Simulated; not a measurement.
## Single-point calculation of ZrO₂

System: ZrO₂ (24 atoms in the cell).
Method: DFT PBE, scalar-relativistic, plane waves, PAW, no spin polarisation.

The structure derives from a Materials Project entry. It belongs to a series of runs on one base structure; here: the perfect crystal in a cell of 24 atoms. Figures and captions count atoms from 1; the log counts them from 0 in places.

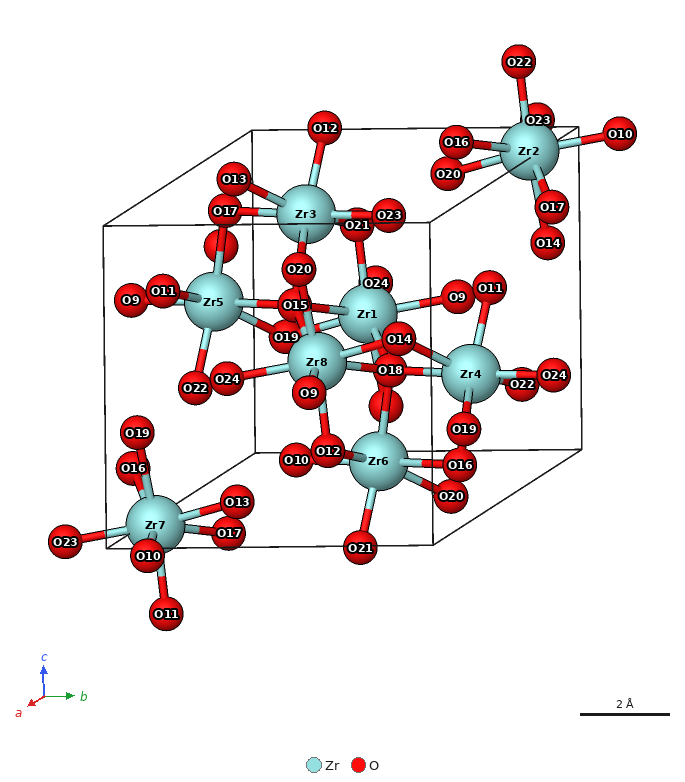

Figure 1. The structure (ball-and-stick view of the cell of the calculation, seen at an oblique angle; bonded neighbours outside the cell are drawn too; atoms are numbered from 1 in the order of the input). Near neighbours in the crystal (not all of them lie inside the picture): Zr has 7 O at 2.06 to 2.30 Å; O has 3 Zr at 2.06 to 2.17 Å; O has 4 Zr at 2.17 to 2.30 Å.

Summary:

```json
{"quantity": "outcome", "value": "converged"}
{"quantity": "space group (tolerance 0.01 Å)", "value": "P2₁/c (14)"}
{"quantity": "electrons treated", "value": "192"}
{"quantity": "free energy", "value": "−42592.2708 eV"}
{"quantity": "Fermi energy", "value": "12.033 eV"}
{"quantity": "gap on the k-point mesh", "value": "3.85 eV"}
{"quantity": "pressure", "value": "0.00 GPa"}
{"quantity": "largest force (length of the vector)", "value": "0.005 eV/Å"}
{"quantity": "hardware", "value": "8 threads of Arm Neoverse V1, 24 GiB of memory available, shared host"}
{"quantity": "wall time", "value": "2.2 s (CPU time 15 s)"}
{"quantity": "peak memory", "value": "0.85 GiB"}
```

The input:
```yaml
crystal:
  lattice:
    - [-4.2974407752, 0.0, -5.2917550981]
    - [5.189566491, 5.2420801573, -0.0119863926]
    - [5.189566491, -5.2420801573, -0.0119863926]
  atoms:
    - { symbol: Zr, position: [0.2100338411, 0.4452362342, 0.4890297921] }
    - { symbol: Zr, position: [0.2100338411, 0.9452362342, 0.9890297921] }
    - { symbol: Zr, position: [0.7100338411, 0.4890297921, 0.9452362342] }
    - { symbol: Zr, position: [0.7100338411, 0.9890297921, 0.4452362342] }
    - { symbol: Zr, position: [0.2899661589, 0.0109702079, 0.5547637658] }
    - { symbol: Zr, position: [0.2899661589, 0.5109702079, 0.0547637658] }
    - { symbol: Zr, position: [0.7899661589, 0.0547637658, 0.0109702079] }
    - { symbol: Zr, position: [0.7899661589, 0.5547637658, 0.5109702079] }
    - { symbol: O, position: [0.1499981709, 0.6943158901, 0.5206663143] }
    - { symbol: O, position: [0.1499981709, 0.1943158901, 0.0206663143] }
    - { symbol: O, position: [0.6499981709, 0.0206663143, 0.6943158901] }
    - { symbol: O, position: [0.6499981709, 0.5206663143, 0.1943158901] }
    - { symbol: O, position: [0.9755306549, 0.3906502651, 0.1338962517] }
    - { symbol: O, position: [0.9755306549, 0.8906502651, 0.6338962517] }
    - { symbol: O, position: [0.5244693451, 0.3661037483, 0.6093497349] }
    - { symbol: O, position: [0.5244693451, 0.8661037483, 0.1093497349] }
    - { symbol: O, position: [0.4755306549, 0.1338962517, 0.8906502651] }
    - { symbol: O, position: [0.4755306549, 0.6338962517, 0.3906502651] }
    - { symbol: O, position: [0.0244693451, 0.1093497349, 0.3661037483] }
    - { symbol: O, position: [0.0244693451, 0.6093497349, 0.8661037483] }
    - { symbol: O, position: [0.3500018291, 0.4793336857, 0.8056841099] }
    - { symbol: O, position: [0.3500018291, 0.9793336857, 0.3056841099] }
    - { symbol: O, position: [0.8500018291, 0.8056841099, 0.9793336857] }
    - { symbol: O, position: [0.8500018291, 0.3056841099, 0.4793336857] }
basis:
  ecutwfc: 420
  xc_grid: 2
kpoints:
  mp_grid: { grid: [2, 2, 2], shift: [0.5, 0.5, 0.5] }
hamiltonian:
  xc: pbe
scf:
  occupations: { method: gaussian, width: 0.02 }
output:
  forces: true
  stress: true
  eigenvalues: true
  write_density: true
  write_potential: true
  elf: true
  volumetric_format: npy
```

Launched with:
```bash
dft run input.yaml --threads 8 --pin off --max-ram 16384MiB --backend cpu --events-out ev --progress --plain --runs-dir out
```

Output:
```
Engine: dft, aarch64-unknown-linux-gnu
Pseudopotentials: kind: paw
Pseudopotential: Zr, paw, valence charge 12, recommended cutoff 420 eV (normal), Zr.paw
Pseudopotential: O, paw, valence charge 6, recommended cutoff 420 eV (normal), O.paw
Functional definition: PBE
  parameter kappa = 0.804
  parameter beta = 0.06672455060314922
  exchange = pbe_x(kappa = kappa, mu = beta*pi^2/3)
  correlation = pbe_c(beta = beta)
Crystal: 24 atoms, lattice volume = 288.455 Å³
Basis set: ecut = 420 eV, 5661 PW (Γ), exchange–correlation on 96×100×100 points (8 copies of the dense FFT grid, shifted against one another)
Bands: 120, of which v1, the nominal top of the filled ones, is band 96 counted from 1 (95 counted from 0)
Symmetry: 8 space group operations
Space group: P21/c (ITA 14), of the structure as read, at distance tolerance 6.6e-5 Å
k-points: 3 of 8
Non-local potential: Zr, projectors of the file, l = 0: 3, l = 1: 2, l = 2: 2, l = 3: 2
Non-local potential: O, projectors of the file, l = 0: 2, l = 1: 2, l = 2: 1
PAW form: soft (Blöchl's): semilocal exchange-correlation on the pseudo side does not see the compensation charge
PAW one-centre angular grid: Zr, 590 points (default); XC on 64 Gauss nodes
PAW one-centre angular grid: O, 110 points (default); XC on 64 Gauss nodes
Initial density: superposition of atomic densities (neutral atoms: chi_scale 0, normalization atom), corrected by the library's trained network
Initial wavefunctions: pseudopotential atomic-orbital guess
Functional: x = pbe(κ = 0.804, μ = 0.2195149727645171), c = pbe(β = 0.06672455060314922)
SCF iter   1: F=—  HF=-42592.266477 eV  |F-HF|=—  |Δ(HF+E_count)|=         —  Δρ=3.30e-3  dr2=9.42e-3  ethr=1.77e-3  ⟨swp⟩=5.0  Hψ=1316  notcnv=0  defer=22
preconditioner: auto → Resta (q_TF=auto, 2.549 Å⁻¹)  ε∞=4.1  [insulator: Δε(μ)=3.852 eV  Ē_g=16.594 eV  σ=0.020 eV  W_gap=1.00  n_scr=76 (ndim 8)  ℏωp=29.0 eV  f_vac=0.031  D(μ)=0.00/eV (n_scr^D=0)  ε∞_Penn≈4.1]
SCF iter   2: F=—  HF=-42592.268169 eV  |F-HF|=—  |Δ(HF+E_count)|=   1.69e-3  Δρ=1.73e-3  dr2=2.10e-3  ethr=4.91e-6  ⟨swp⟩=2.0  Hψ=721  notcnv=0  defer=51
SCF iter   3: F=—  HF=-42592.270330 eV  |F-HF|=—  |Δ(HF+E_count)|=   2.16e-3  Δρ=6.64e-4  dr2=6.54e-4  ethr=1.09e-6  ⟨swp⟩=2.0  Hψ=498  notcnv=0  defer=51
SCF iter   4: F=—  HF=-42592.270643 eV  |F-HF|=—  |Δ(HF+E_count)|=   3.13e-4  Δρ=9.43e-5  dr2=1.30e-5  ethr=3.40e-7  ⟨swp⟩=2.0  Hψ=498  notcnv=0  defer=51
SCF iter   5: F=—  HF=-42592.270750 eV  |F-HF|=—  |Δ(HF+E_count)|=   1.07e-4  Δρ=4.99e-5  dr2=5.53e-6  ethr=6.75e-9  ⟨swp⟩=2.0  Hψ=571  notcnv=0  defer=51
SCF iter   6: F=—  HF=-42592.270750 eV  |F-HF|=—  |Δ(HF+E_count)|=   8.21e-8  Δρ=1.54e-5  dr2=6.09e-7  ethr=2.88e-9  ⟨swp⟩=2.0  Hψ=475  notcnv=0  defer=51
SCF iter   7: F=-42592.270750 eV  HF=-42592.270750 eV  |F-HF|=5.09e-8  |Δ(HF+E_count)|=   2.23e-7  Δρ=4.24e-6  dr2=4.31e-8  ethr=5.21e-11  ⟨swp⟩=15.7  Hψ=2536  notcnv=0
SCF 1 converged in 7 iterations: F = -42592.270750 eV  dr2 = 4.31e-8
  greatest PAW one-centre occupation: 0.995 electrons in one spin orbital (limit 2), on the Zr atom at site 7 (counted from 0), in its partial waves of l = 0
```

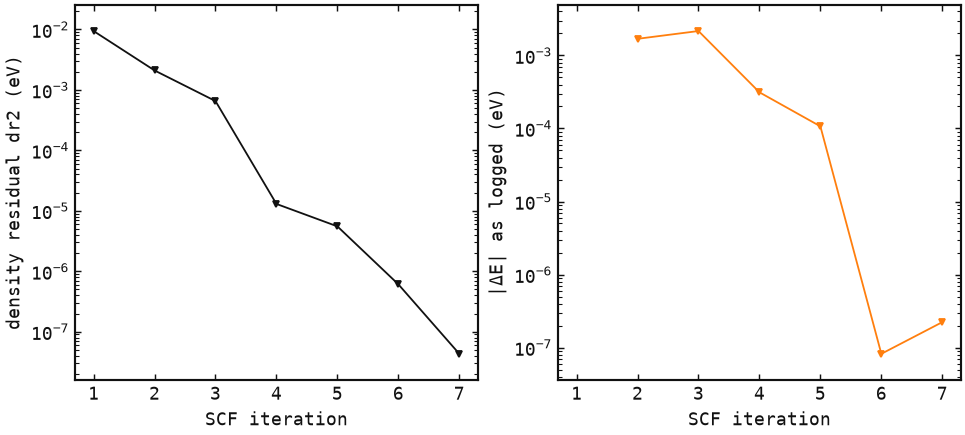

Figure 2. Convergence of the self-consistent field: density residual dr2 and size of the energy change against the SCF iteration. The residual falls at every step.

```
SCF converged after 7 iterations
Free energy (F): -42592.270750 eV
Harris-Foulkes:  -42592.270750 eV  (|F-HF|=5.09e-8)
Internal energy: -42592.270750 eV  (E = F + TS)
E sigma→0 (E₀):  -42592.270750 eV
Fermi energy:    12.033487 eV
--- Per-component energies (eV) ---
  E_band       = -796.043586
  E_kinetic    = 5488.234689
  E_local      = -10332.700819  (includes V_loc(G=0)·N_el)
  E_nonlocal   = 1370.994646
  E_hartree    = 3466.342239
  E_xc         = -2490.923092
  E_vxc        = -3055.884008  (∫ρ·V_xc dr)
  E_paw        = -26150.518023  (= ΣΔE_a)
  E_vpaw       = -1199.421783  (= ΣTr[D̂ρ^β])
  E_aug_tail   = 0.039784  (compensation charges beyond the density's cutoff)
  E_ewald      = -13943.740175
  E_smearing   = -0.000000  (= −TS)
  E_closure    = 0.000000  (closes the sum)
  Σ components = -42592.270750   (vs F -42592.270750, Δ=0.00e0)
--- Forces (eV/Å), atoms counted from 1 ---
  atom   1  Zr    -0.00000189     0.00018288    -0.00329225
  atom   2  Zr    -0.00000189     0.00018288    -0.00329225
  atom   3  Zr    -0.00000189    -0.00018288    -0.00329225
  atom   4  Zr    -0.00000189    -0.00018288    -0.00329225
  atom   5  Zr     0.00000189     0.00018288     0.00329225
  atom   6  Zr     0.00000189     0.00018288     0.00329225
  atom   7  Zr     0.00000189    -0.00018288     0.00329225
  atom   8  Zr     0.00000189    -0.00018288     0.00329225
  atom   9  O      0.00153037    -0.00263904    -0.00190665
  atom  10  O      0.00153037    -0.00263904    -0.00190665
  atom  11  O      0.00153037     0.00263904    -0.00190665
  atom  12  O      0.00153037     0.00263904    -0.00190665
  atom  13  O     -0.00410307     0.00110534     0.00295965
  atom  14  O     -0.00410307     0.00110534     0.00295965
  atom  15  O      0.00410307     0.00110534    -0.00295965
  atom  16  O      0.00410307     0.00110534    -0.00295965
  atom  17  O     -0.00410307    -0.00110534     0.00295965
  atom  18  O     -0.00410307    -0.00110534     0.00295965
  atom  19  O      0.00410307    -0.00110534    -0.00295965
  atom  20  O      0.00410307    -0.00110534    -0.00295965
  atom  21  O     -0.00153037    -0.00263904     0.00190665
  atom  22  O     -0.00153037    -0.00263904     0.00190665
  atom  23  O     -0.00153037     0.00263904     0.00190665
  atom  24  O     -0.00153037     0.00263904     0.00190665
  max |Σ_I F_I| component: 4.34e-18 eV/Å
--- Stress (GPa, compression-positive) ---
       -0.001360      -0.000000      -0.021288
       -0.000000      -0.004127      -0.000000
       -0.021288      -0.000000       0.009200
  P = ⅓ Tr σ = 0.0012 GPa (0.012 kbar)
--- Band table (eV) ---
  k-point 0: bands = ["-37.4442", "-37.4414", "-37.4414", "-37.4287", "-37.4204", "-37.4077", "-37.4077", "-37.4049", "-15.9236", "-15.9037", "-15.9037", "-15.8424", "-15.8006", "-15.7923", "-15.7923", "-15.7903", "-15.7289", "-15.7091", "-15.7072", "-15.7072", "-15.5385", "-15.4964", "-15.4909", "-15.4909", "-15.4396", "-15.4396", "-15.4088", "-15.4029", "-15.3791", "-15.3565", "-15.3560", "-15.3560", "-6.6125", "-6.5473", "-6.5473", "-6.4416", "-6.1992", "-6.1423", "-6.1243", "-6.1243", "-5.8111", "-5.8111", "-5.8008", "-5.7025", "-5.6340", "-5.6096", "-5.5870", "-5.5870", "5.6668", "5.6668", "5.7817", "5.7904", "6.0637", "6.1276", "6.1872", "6.1872", "6.2494", "6.4155", "6.4155", "6.4846", "6.6059", "6.6995", "6.6995", "7.0198", "7.1742", "7.1742", "7.2244", "7.2882", "7.4175", "7.5645", "7.5645", "7.6023", "7.9059", "7.9744", "8.1625", "8.1625", "8.3263", "8.3331", "8.3331", "8.4636", "8.5005", "8.8432", "8.8432", "8.8878", "8.9723", "9.1004", "9.1004", "9.2304", "9.3040", "9.3420", "9.3420", "9.4355", "9.5589", "9.5589", "9.6159", "9.7491", "14.0678", "14.1735", "14.4288", "14.4288", "14.7686", "14.8161", "14.8161", "14.8443", "15.2761", "15.4087", "15.4588", "15.4588", "15.6046", "15.6046", "15.6785", "15.8741", "15.8741", "15.9161", "15.9584", "16.3743", "16.8281", "16.9367", "16.9367", "16.9824"]
  k-point 1: bands = ["-37.4555", "-37.4413", "-37.4288", "-37.4257", "-37.4205", "-37.4111", "-37.4075", "-37.4059", "-15.9725", "-15.9578", "-15.9160", "-15.8960", "-15.8821", "-15.8696", "-15.8047", "-15.7655", "-15.6782", "-15.6768", "-15.5938", "-15.5780", "-15.5462", "-15.5069", "-15.4812", "-15.4650", "-15.4434", "-15.4272", "-15.4138", "-15.3995", "-15.3953", "-15.3776", "-15.3465", "-15.3361", "-6.9438", "-6.7162", "-6.3382", "-6.3232", "-6.2937", "-6.2493", "-6.1667", "-6.1538", "-5.8005", "-5.7637", "-5.7143", "-5.6996", "-5.5935", "-5.5582", "-5.4896", "-5.4620", "5.6459", "5.7171", "5.7791", "5.8067", "5.8175", "5.9727", "5.9749", "6.1076", "6.2195", "6.3248", "6.4484", "6.4665", "6.6305", "6.7849", "6.8458", "6.8937", "6.9844", "7.0574", "7.3278", "7.5317", "7.6329", "7.6817", "7.7420", "7.7914", "7.9747", "8.1232", "8.1734", "8.2363", "8.2890", "8.3002", "8.5242", "8.5389", "8.6188", "8.6849", "8.8095", "8.8118", "8.8356", "8.8738", "9.0121", "9.1578", "9.1623", "9.3589", "9.3730", "9.4631", "9.4991", "9.7118", "9.8141", "9.8245", "13.9595", "14.3738", "14.3889", "14.5021", "14.5482", "14.6977", "14.8714", "14.9933", "15.0704", "15.2237", "15.2806", "15.4339", "15.5389", "15.6540", "15.6862", "15.8392", "15.9759", "15.9786", "16.2143", "16.2183", "16.4711", "16.7384", "16.8035", "16.9717"]
  k-point 2: bands = ["-37.4617", "-37.4331", "-37.4331", "-37.4166", "-37.4162", "-37.4159", "-37.4159", "-37.4036", "-15.9805", "-15.9673", "-15.9627", "-15.9627", "-15.9239", "-15.8834", "-15.8834", "-15.7219", "-15.5876", "-15.5876", "-15.5749", "-15.5598", "-15.5398", "-15.5057", "-15.4667", "-15.4667", "-15.4286", "-15.4265", "-15.4134", "-15.4134", "-15.3791", "-15.3658", "-15.3658", "-15.3354", "-7.1301", "-6.6007", "-6.6007", "-6.3275", "-6.3275", "-6.2555", "-6.2286", "-6.2098", "-5.6826", "-5.6826", "-5.6407", "-5.6218", "-5.5723", "-5.4583", "-5.4583", "-5.4540", "5.3554", "5.4743", "5.6708", "5.8268", "5.8702", "6.0382", "6.0382", "6.2252", "6.2252", "6.3751", "6.3751", "6.3787", "6.8113", "6.8113", "6.8249", "6.9182", "7.2569", "7.2569", "7.3139", "7.3280", "7.6228", "7.6228", "7.7721", "7.9189", "7.9189", "7.9289", "7.9523", "8.2374", "8.2374", "8.2789", "8.5523", "8.6107", "8.6107", "8.6359", "8.8172", "8.8954", "8.9843", "8.9843", "9.0461", "9.2018", "9.2018", "9.3285", "9.4782", "9.5509", "9.5509", "9.6082", "9.6226", "10.1076", "14.0979", "14.2108", "14.2108", "14.3861", "14.5793", "14.8459", "14.8501", "14.8501", "15.0964", "15.0964", "15.3607", "15.3627", "15.4663", "15.6571", "15.6571", "15.7821", "16.0699", "16.0699", "16.2081", "16.3256", "16.4745", "16.4745", "16.5620", "16.5991"]
```

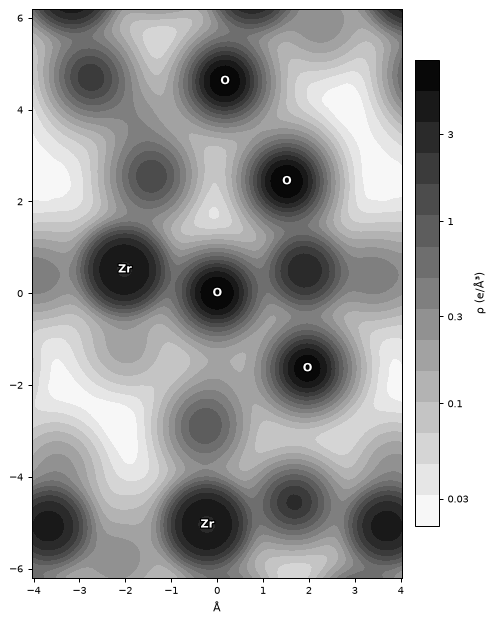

Figure 3. Valence pseudo-density on the (110) plane of the calculation cell. The section cuts through Zr and O sites. Zr–O (2.08 Å): ρ at the midpoint is about 0.71 e/Å³. Away from the nuclei the density in this plane falls to 0.02 e/Å³ at its lowest. The plotted fields are those of the smooth pseudo-waves, so they aren't physical inside the PAW spheres.

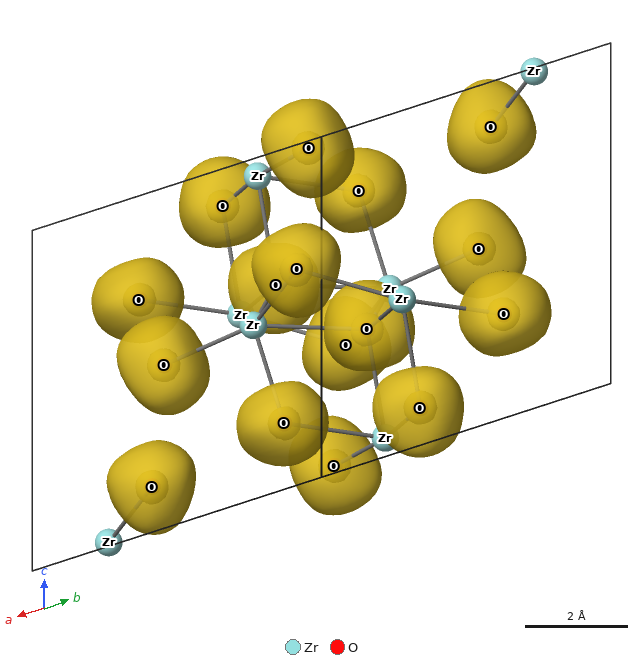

Figure 4. Isosurface of the electron localisation function at 0.65 (yellow), seen along [110]. Core shells and regions of very low density are left out. Sticks mark near contacts. The outline is the calculation cell. Profiles from the grid: Zr–O (2.06 Å): the ELF peaks at about 0.85 in the valence shell of O, 0.6 Å from its nucleus, and drops to about 0.25 between the two atoms. Zr–O (2.17 Å): the ELF peaks at about 0.85 in the valence shell of O, 0.6 Å from its nucleus, and drops to about 0.20 between the two atoms.
